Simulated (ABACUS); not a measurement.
# HoHg: 7 runs along one coordinate

System: HoHg (Pm-3m, 2 atoms in the cell).
Method: Kohn-Sham DFT of a periodic cell, PBE, PseudoDojo NC SR 0.4.1 PBE standard, lanthanides 3+ (f in core), spin-polarised (ABACUS 3.10.1).

The 7 runs differ only in the geometry, by an even scaling of the cell at fixed fractional positions. The structure derives from an entry of the Crystallography Open Database.

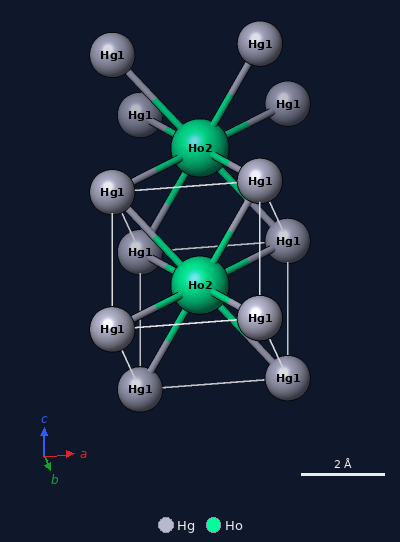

Figure 1. The structure of run 4 (ball-and-stick view of the cell of the calculation, repeated 1 × 1 × 2, seen at an oblique angle; atoms are numbered from 1 in the order of the input).

## Input file of run 4
```
INPUT_PARAMETERS
suffix              HoHg
calculation         scf
basis_type          pw
pseudo_dir          ./
symmetry            1
dft_functional      pbe
ecutwfc             66
pseudo_rcut         10
nspin               2
nbands              20
ks_solver           dav
smearing_method     fd
smearing_sigma      0.00367493
scf_thr             1e-08
scf_nmax            100
mixing_type         broyden
mixing_beta         0.4
cal_force           1
cal_stress          1
kpar                4
```

## File STRU of run 4
```
ATOMIC_SPECIES
Hg 200.5920 Hg.upf
Ho 164.9303 Ho.upf

LATTICE_CONSTANT
1.8897261246

LATTICE_VECTORS
3.6460000000 0.0000000000 0.0000000000
0.0000000000 3.6460000000 0.0000000000
0.0000000000 0.0000000000 3.6460000000

ATOMIC_POSITIONS
Direct

Hg
0.0
1
0.0000000000 0.0000000000 0.0000000000 1 1 1 mag 0

Ho
0.0
1
0.5000000000 0.5000000000 0.5000000000 1 1 1 mag 0
```

## File KPT of run 4
```
K_POINTS
0
Gamma
7 7 7 0 0 0
```

Command:
```bash
OMP_NUM_THREADS=1 mpirun -np 4 abacus > log
```

Run 6 differs from it as follows:
```diff
-3.6460000000 0.0000000000 0.0000000000
-0.0000000000 3.6460000000 0.0000000000
-0.0000000000 0.0000000000 3.6460000000
+3.6939791863 0.0000000000 0.0000000000
+0.0000000000 3.6939791863 0.0000000000
+0.0000000000 0.0000000000 3.6939791863
```

## Results, with one run withheld

```csv
run,volume per atom (Å³),"free energy per atom, from the lowest run given (meV)",pressure (GPa)
1,22.780,63.15,9.13
2,23.264,38.82,6.94
3,23.749,20.78,4.96
4,24.234,8.43,3.18
5,24.718,1.18,1.59
6,25.203,?,?
7,25.688,0.00,−1.14
```

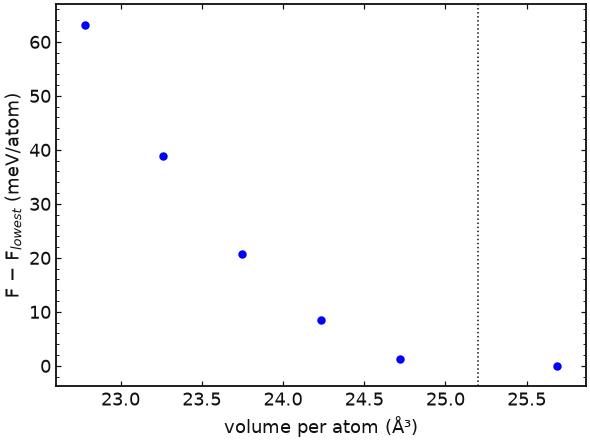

Figure 2. Free energy per atom of the runs given; the dotted line marks run 6.

Fit the runs given and predict run 6.

A cubic polynomial in V^(−2/3) (the Birch–Murnaghan form), fitted to the 6 runs given, misses them by at most 0.01 meV per atom. With x = V^(−2/3) − 0.12005 Å⁻², it reads F = 12.691 + 7298.4 x + 9.4579e+05 x² + 2.0203e+06 x³ (meV per atom). At run 6 it gives −1.47 meV per atom, and the run itself gives −1.48. The slope of the fit gives a pressure −dF/dV of 0.17 GPa there, and the run prints 0.15 GPa. The fit has its minimum at 25.265 Å³ per atom, where V d²F/dV² gives 70.1 GPa: the bulk modulus at this level, since symmetry fixes the shape and the positions.

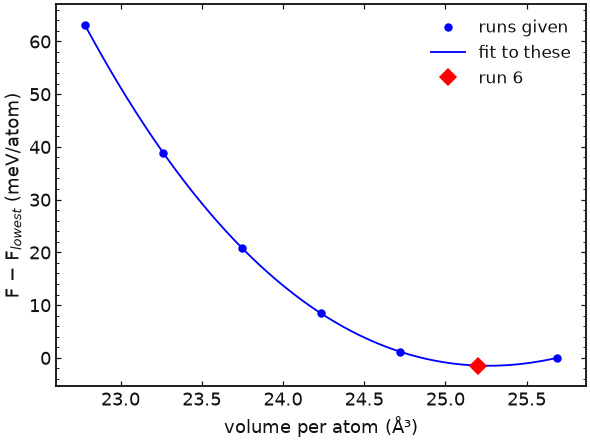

Figure 3. The fit and the withheld run.

## Some lines of the output (run 6)
```
[...]
 E_Fermi        1.0267016842         13.9689930511
 E_Fermi        1.0261601541         13.9616251559
 E_Fermi        1.0245305121         13.9394527397
 E_Fermi        1.0225884611         13.9130297797
 E_Fermi        1.0229948464         13.9185589355
 E_Fermi        1.0231255346         13.9203370395
 E_Fermi        1.0230629481         13.9194855064
 E_Fermi        1.0230545314         13.9193709913
 E_KS(sigma->0) -421.6229574625      -5736.4746291015
 E_Fermi        1.0230694481         13.9195739436
 final etot is -5736.4804016 eV
 EFERMI = 13.919573944 eV
 TOTAL-PRESSURE: 1.490739 KBAR
 !FINAL_ETOT_IS -5736.4804016216039599 eV
```

Notes: Points of doubt noted for this run: f electrons in core. Spin–orbit coupling is left out, which matters for Hg.

Time and hardware: 7 timed runs behind this (PBE equation of state; inputs of 2 atoms) took 5 to 5.8 s of wall time each (median 5.1 s), on 4 MPI ranks of AMD EPYC 9R45 (Zen 5). The hosts were shared with other jobs, which can slow a run.
